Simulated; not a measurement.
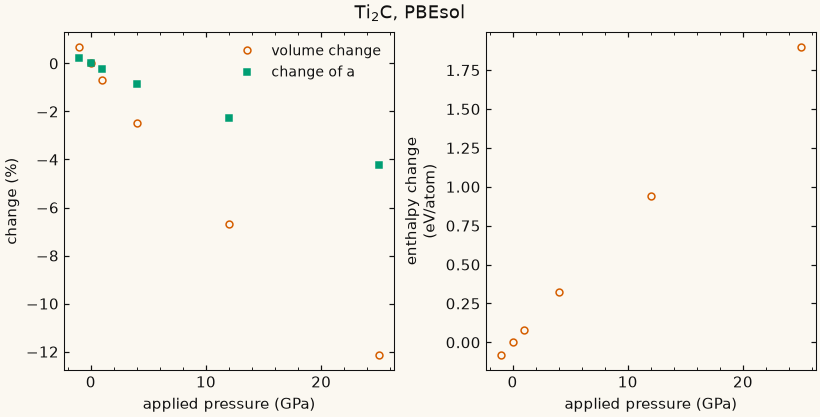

The plot gives the computed volume change, change of a and enthalpy change against applied pressure for Ti₂C, space group Fd-3m (No. 227).

Cell as given: a = 6.045 Å, b = 6.045 Å, c = 6.045 Å, α = 60.00°, β = 60.00°, γ = 60.00°; 12 atoms.

Computed with an electronic-structure code: volume, enthalpy and cell of a crystal along a series of hydrostatic pressures at zero temperature, keeping its symmetry; changes are against the given cell; the k mesh follows the cell and the gap; plane waves with PAW datasets, Γ-centred k mesh; energies extrapolated to zero smearing. Level: PBEsol, no spin polarisation.

| setting | value |
| --- | --- |
| wave cutoff | 420 eV |
| occupations | Gaussian |
| k mesh at zero pressure | 8×8×8 |
| smearing width at zero pressure | 0.1 eV |

The change of b equals the change of a; the change of c equals the change of a.

How does the volume change vary with applied pressure?

Answer. It falls from 0.67 % at applied pressure −1 GPa to −12.14 % at 25 GPa.

What does the change of a do across the range?

Answer. It falls from 0.22 % at applied pressure −1 GPa to −4.22 % at 25 GPa.

What does the enthalpy change do across the range?

Answer. It rises from −0.08 eV/atom at applied pressure −1 GPa to 1.90 eV/atom at 25 GPa.

Is there a gap?

Answer. No, the levels on the k mesh show a metal at every point.

Time and hardware: 6 timed runs behind this (inputs of 12 atoms) needed 2.2 to 3.5 min of wall time each (median 2.4 min), on 2 threads of Intel Xeon at 2.5 GHz (Skylake/Cascade Lake). For example: PBEsol cell relaxation, 3.5 min. Launch command: `dft run input.yaml --threads 2 --pin off --max-ram 5120MiB --backend cpu --events-out ev --progress --plain --runs-dir out`. The hosts were shared with other jobs. The program was a development build.
